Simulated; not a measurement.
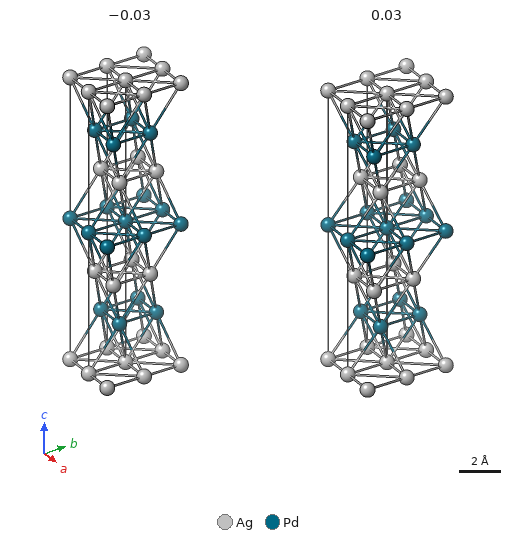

A crystal of AgPd (set up in R-3m), under biaxial strain in the a–b plane (c relaxed, atoms fixed by symmetry), with energies (extrapolated to zero smearing) counted from the relaxed crystal, which is the row at zero. The picture shows the first and the last member. A ball-and-stick model of the cell of the calculation, repeated 2 × 2 × 1 with one cell outlined, seen slightly off an axis.

Computed with an electronic-structure code: DFT PBE, scalar-relativistic, plane waves, PAW. Settings: plane-wave cutoff 420 eV; k-point mesh 15 × 15 × 4; occupations gaussian; smearing width 0.1 eV; no spin polarisation; force threshold 0.008 eV/Å.

```
strain  energy (meV/atom)  a (Å)   c (Å)
 −0.03              23.32  2.764  14.356
 −0.02               9.82  2.793  14.238
 −0.01               2.33  2.821  14.119
   0.0               0.00  2.850  14.007
  0.01                  ?      ?       ?
  0.02               8.92  2.907  13.792
  0.03              18.98  2.935  13.683
```

> One row is withheld. What does the calculation give there?

A parabola through three neighbouring rows (0.0, 0.02, 0.03) gives, with Lagrange weights, (0.3333)(0.00) + (1.0000)(8.92) + (−0.3333)(18.98) = 2.59 meV/atom. The calculation gives 2.37 meV/atom (a = 2.878 Å, c = 13.897 Å). The estimate is 0.22 meV/atom too high. From the first member to the last: Pd–Pd 2.764 → 2.935 Å, Ag–Ag 2.764 → 2.935 Å, Ag–Pd 2.876 → 2.841 Å.

The whole series:

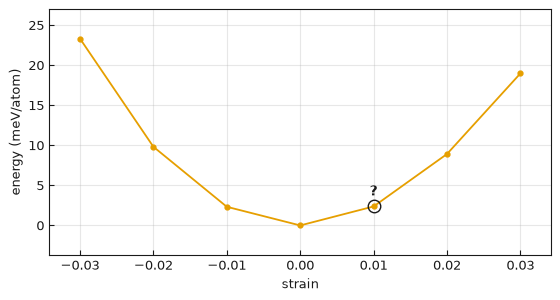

Wall-clock times with 6 atoms in the input, where recorded: PBE single point, 31 s; PBE cell relaxation (6 runs), 54 to 68 s each. They ran on one thread (processor not recorded). Each time covers all that its run computed. The program was a development build.
